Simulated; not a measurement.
## Single-point calculation, with input and output: AlGaN2 (part 2 of 2)

The same run, continued: AlGaN2 (slab, 12 atoms in the cell); DFT PBEsol, scalar-relativistic, plane waves, PAW, no spin polarisation; cutoff 420 eV, 9×9×1 k-mesh, Gaussian smearing of 0.05 eV. The structure derives from a Materials Project entry. It belongs to a series of runs on one base structure; here: (0 0 1) slab cut from the bulk.

Geometry of the input (Å; fractional positions):
```
3.1467  0.0000  0.0000
-1.5733  2.7251  0.0000
0.0000  0.0000  28.3911
Al 0.0000  0.0000  0.2642
N  0.6667  0.3333  0.2845
Ga 0.6667  0.3333  0.3535
N  0.0000  0.0000  0.3768
Al 0.0000  0.0000  0.4437
N  0.6667  0.3333  0.4640
Ga 0.6667  0.3333  0.5330
N  0.0000  0.0000  0.5563
Al 0.0000  0.0000  0.6232
N  0.6667  0.3333  0.6435
Ga 0.6667  0.3333  0.7125
N  0.0000  0.0000  0.7358
```

```
WARN: The output density's exchange-correlation potential varies sharply where the density is thin. Do not read a vacuum level from v_tot or v_xc, or from such a field of the output density. On a cell that repeats whose density bears no net charge and no dipole along the vacuum's axis use v_es (v_loc + v_h of the components); under efield.dipole_correction with no amplitude use v_es + v_field, which holds any external_charges[].barrier, or the levels of the report's work_function block, which leave it out; under a non-zero efield.amplitude the vacuum is tilted and has no level; on a cell that repeats and bears such a dipole with no correction it is tilted too, and efield.dipole_correction with no amplitude gives each side of its ramp a level where efield: is served; in a cell that repeats whose density bears a net charge (total_charge, or a fill off its count) it is curved and has none; of a slab under crystal.periodic whose density bears no net charge use v_es, which has a level on each side, short of where the two are joined; of another it falls or rises all the way out and has none; of a slab beside external_charges read slab_vacuum_level instead, which it has where they leave it neutral. The grid or the basis barely resolves most such structure, and the values can differ between equally converged runs; as a rule a tighter scf.convergence.dr2_threshold does not remove it. Where the density itself ripples (under the LDA too) a higher basis.ecutwfc lessens it. The files hold the spikes' plane waves up to the density's cutoff. Files: v_tot_of_output_density and the like, and their columns of v_z.tsv (output.write_potential); v_xc_of_output_density and the like, and their columns of v_comp_z.tsv (output.write_potential_components). Measured: with its Gaussian average of σ = 0.25 Å subtracted twice, the exchange-correlation potential is over 0.1 eV at 135 of the grid points where the equally averaged density (valence and model cores) is under 1e-3 e/Å³, and 0.420 eV at the most among them, at an averaged density of 3.8e-7 e/Å³. The input density's (outcome.potential() and, of a run that writes arrays, v_tot and v_xc) is over 0.1 eV, so measured, at 278 points of its own thin density, 0.212 eV at the most. See output.write_potential in the manual, Limitations
SCF converged after 20 iterations
Free energy (F): -15082.206691 eV
Harris-Foulkes:  -15082.206691 eV  (|F-HF|=4.10e-8)
Internal energy: -15082.187451 eV  (E = F + TS)
E sigma→0 (E₀):  -15082.197071 eV
Entropy (-TS):   -0.019241 eV (-1.603 meV/atom)
Fermi energy:    2.507824 eV
Dipole field:    D = -0.115595 V/Å  (p = -0.155523 e·Å, saw-weighted, corrected)
Work function:   Φ+ = 7.6984 eV   Φ− = 4.4164 eV
Levels:          The Fermi level and band energies are counted from a zero that moves with the ramp; work functions are not
--- Per-component energies (eV) ---
  E_band       = -551.689088
  E_kinetic    = 1208.075160
  E_local      = -75257.329306  (includes V_loc(G=0)·N_el)
  E_nonlocal   = 1593.359112
  E_hartree    = 36999.045138
  E_xc         = -681.511714
  E_vxc        = -719.159170  (∫ρ·V_xc dr)
  E_paw        = -7958.974475  (= ΣΔE_a)
  E_vpaw       = -1378.276209  (= ΣTr[D̂ρ^β])
  E_aug_tail   = 0.000378  (compensation charges beyond the density's cutoff)
  E_efield     = 0.008989  (sawtooth field / dipole correction)
  E_vefield    = 3.577926  (∫n·V_field dr)
  E_ewald      = 29012.324324
  E_core_change = 2.814943  (= ΣΔE_core)
  E_smearing   = -0.019241  (= −TS)
  E_closure    = -0.000000  (closes the sum)
  Σ components = -15082.206691   (vs F -15082.206691, Δ=0.00e0)
--- Forces (eV/Å), atoms counted from 1 ---
  atom   1  Al     0.00000000    -0.00000000     0.02168025
  atom   2  N     -0.00000000    -0.00000000    -0.53053691
  atom   3  Ga    -0.00000000     0.00000000     0.78424227
  atom   4  N      0.00000000     0.00000000    -0.51395510
  atom   5  Al     0.00000000     0.00000000     0.61937498
  atom   6  N      0.00000000     0.00000000    -0.60057360
  atom   7  Ga    -0.00000000     0.00000000     0.57042793
  atom   8  N      0.00000000    -0.00000000    -0.58717497
  atom   9  Al     0.00000000     0.00000000     0.80845175
  atom  10  N     -0.00000000    -0.00000000    -0.97337428
  atom  11  Ga    -0.00000000     0.00000000     1.87074293
  atom  12  N      0.00000000    -0.00000000    -1.46925740
  max |Σ_I F_I| component: 4.78e-5 eV/Å
--- Stress (GPa, compression-positive) ---
       -1.127995       0.000000      -0.000000
        0.000000      -1.127995       0.000000
       -0.000000       0.000000       0.768155
  P = ⅓ Tr σ = -0.4959 GPa (-4.959 kbar)
--- Band table (eV; the first three rows and the last of 12) ---
  k-point 0: bands = ["-15.2253", "-14.6525", "-14.0258", "-13.4867", "-12.9397", "-12.9397", "-12.6851", "-12.6851", "-12.6350", "-12.3053", "-11.8717", "-11.8374", "-11.8374", "-11.5757", "-11.5757", "-11.1454", "-10.4717", "-10.4717", "-10.1907", "-10.1907", "-9.5684", "-5.9036", "-4.4716", "-2.7811", "-1.8807", "-1.2253", "-1.2253", "-0.1180", "-0.1089", "-0.1089", "0.2864", "0.2864", "1.0088", "1.0088", "1.3876", "1.3876", "1.4741", "2.2431", "3.0164", "3.0164", "4.2385", "5.3000", "5.5458", "6.4717", "6.8601", "6.8934", "8.0241", "8.6282", "9.5233", "10.0789", "10.4641"]
  k-point 1: bands = ["-15.0941", "-14.5722", "-13.9090", "-13.4137", "-12.9178", "-12.9168", "-12.7065", "-12.6852", "-12.5265", "-12.2234", "-11.8187", "-11.8141", "-11.8080", "-11.5963", "-11.5761", "-11.0647", "-10.4476", "-10.4465", "-10.2096", "-10.1917", "-9.4845", "-5.7379", "-4.3495", "-2.7625", "-2.1308", "-1.6323", "-1.3583", "-0.8565", "-0.5796", "-0.2882", "0.0041", "0.1500", "0.4124", "0.7098", "0.8328", "1.2634", "1.7354", "2.1919", "2.4065", "2.8350", "4.7683", "5.7730", "6.1329", "6.9721", "7.1113", "7.4185", "8.5842", "8.7200", "9.2756", "9.6654", "9.7592"]
  k-point 2: bands = ["-14.7569", "-14.3798", "-13.6119", "-13.2322", "-12.8639", "-12.8296", "-12.7293", "-12.6789", "-12.2383", "-12.0053", "-11.7599", "-11.7166", "-11.6901", "-11.6133", "-11.5711", "-10.8475", "-10.3898", "-10.3401", "-10.2382", "-10.1900", "-9.2405", "-5.3035", "-4.1575", "-3.5052", "-2.7083", "-2.3786", "-2.0280", "-1.6793", "-1.4955", "-1.0190", "-0.6935", "-0.5583", "-0.1927", "0.1925", "0.4424", "0.9167", "0.9562", "2.1419", "2.4131", "2.4542", "5.4551", "6.3485", "6.8896", "7.3386", "7.5009", "7.9777", "8.3542", "8.7527", "8.9626", "9.2296", "9.6841"]
  k-point 11: bands = ["-14.2334", "-13.7834", "-13.1428", "-12.8577", "-12.7594", "-12.6912", "-12.6130", "-12.1647", "-11.7481", "-11.6509", "-11.5886", "-11.5640", "-11.4013", "-11.0415", "-10.9396", "-10.3585", "-10.2686", "-10.2178", "-9.8441", "-9.7555", "-8.0875", "-5.4777", "-4.7702", "-4.7538", "-4.3269", "-3.7929", "-3.6783", "-3.1712", "-2.6119", "-2.5139", "-2.4429", "-2.3366", "-1.7439", "-1.5616", "-0.9125", "-0.3732", "-0.3295", "0.5622", "2.5042", "4.1380", "5.1166", "6.3741", "6.9916", "7.4094", "8.1703", "8.3758", "8.4660", "9.1135", "9.2622", "9.5083", "10.0232"]
```

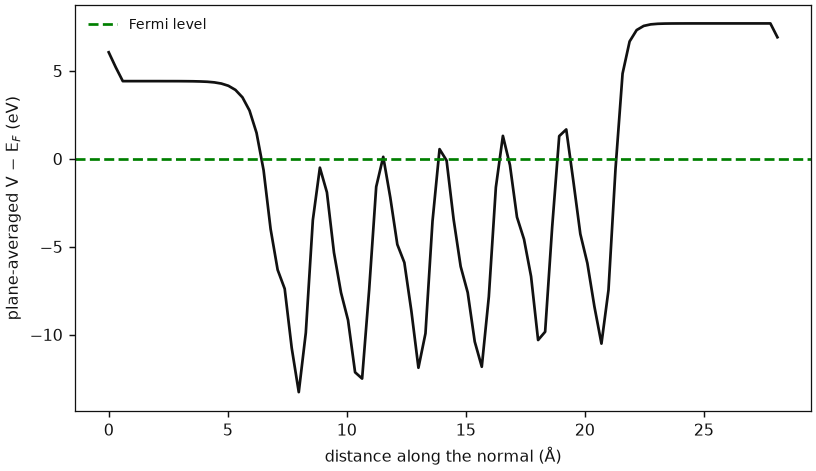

**Figure 1.** Plane average of the electrostatic potential energy of an electron across the cell, from the Fermi level. The vacuum level lies 7.70 eV above the Fermi level on the upper side and 4.42 eV on the lower.

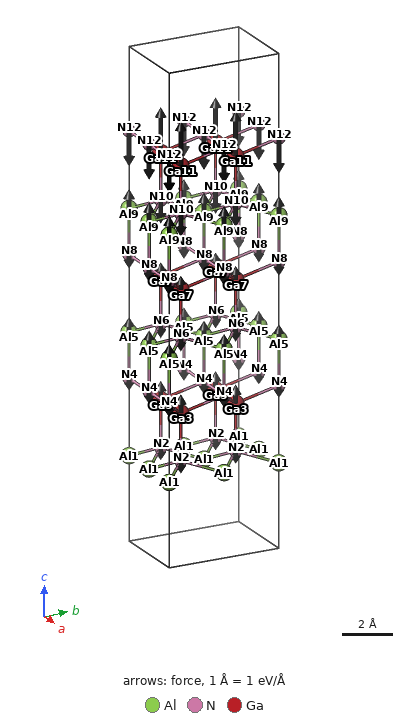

**Figure 2.** Forces on the atoms as black arrows (ball-and-stick view of the 2 × 2 repeat of the cell, with the vacuum cut short, seen slightly off an axis; atoms are numbered from 1 in the order of the input); the smallest are left out. The largest act on Ga11 (1.87 eV/Å); N12 (1.47 eV/Å); N10 (0.97 eV/Å); Al9 (0.81 eV/Å), among others. The geometry is not a stationary point of this energy.

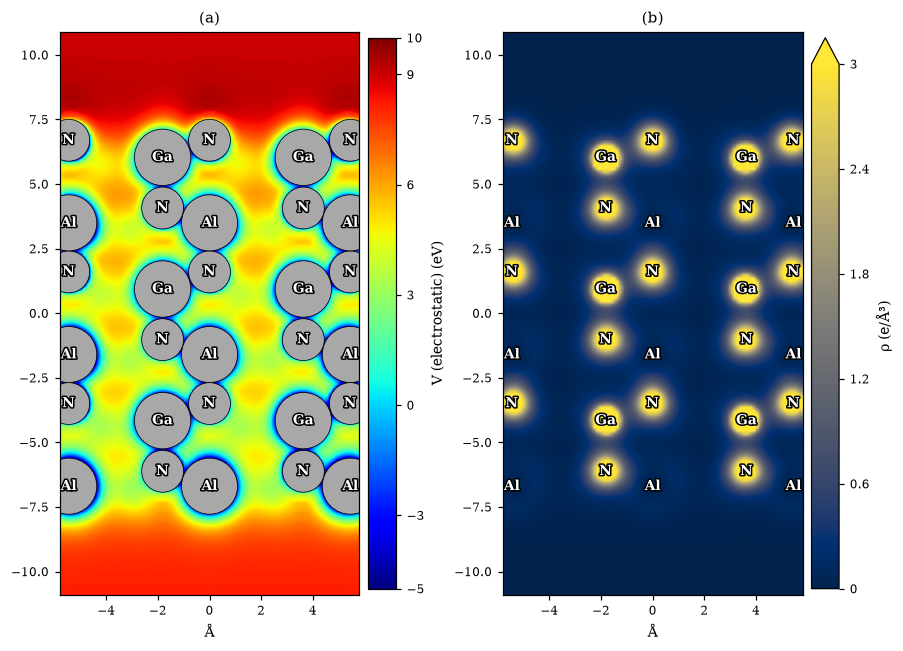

**Figure 3.** (a) electrostatic potential energy of an electron; (b) valence electron density on the (110) plane of the calculation cell, a cut from vacuum to vacuum. Grey discs, where drawn, cover atomic cores. Al–N (1.90 Å): ρ is about 0.67 e/Å³ halfway. Ga–N (1.93 Å): ρ is about 0.76 e/Å³ halfway. The density dies away to nearly zero in the vacuum. The fields are those of the smooth PAW valence density.

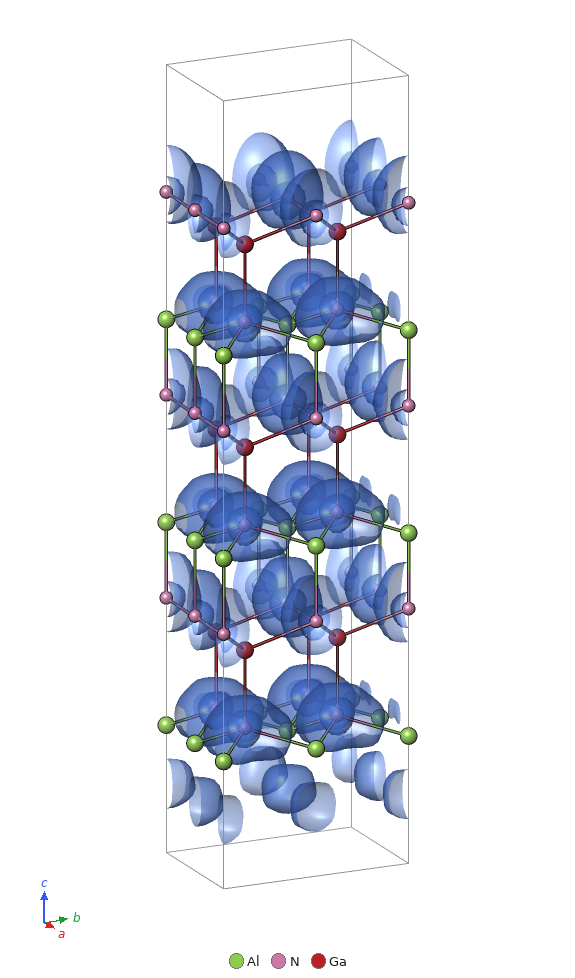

**Figure 4.** Isosurface of the ELF at 0.7 (blue), seen slightly off an axis. Core shells and regions of very low density are left out. Sticks mark near contacts. Counts are for one cell; the picture repeats the cell along the surface. Along the contacts the grid gives the following. Ga–N (1.93 Å): the ELF is about 0.50 at the midpoint.

Results in brief:

```csv
quantity,value
outcome,converged
electrons treated,78
free energy,−15082.2067 eV
"work function, top face",7.70 eV
"work function, bottom face",4.42 eV
Fermi energy,2.508 eV
gap on the k-point mesh,none (metallic)
work function (upper face),7.70 eV
largest force (length of the vector),1.871 eV/Å
hardware,"1 thread of AMD EPYC (Zen 3), 32 GiB of memory available, shared host"
wall time,27 s
peak memory,0.52 GiB
```

The program warns: the exchange-correlation potential is rough where the density is thin.
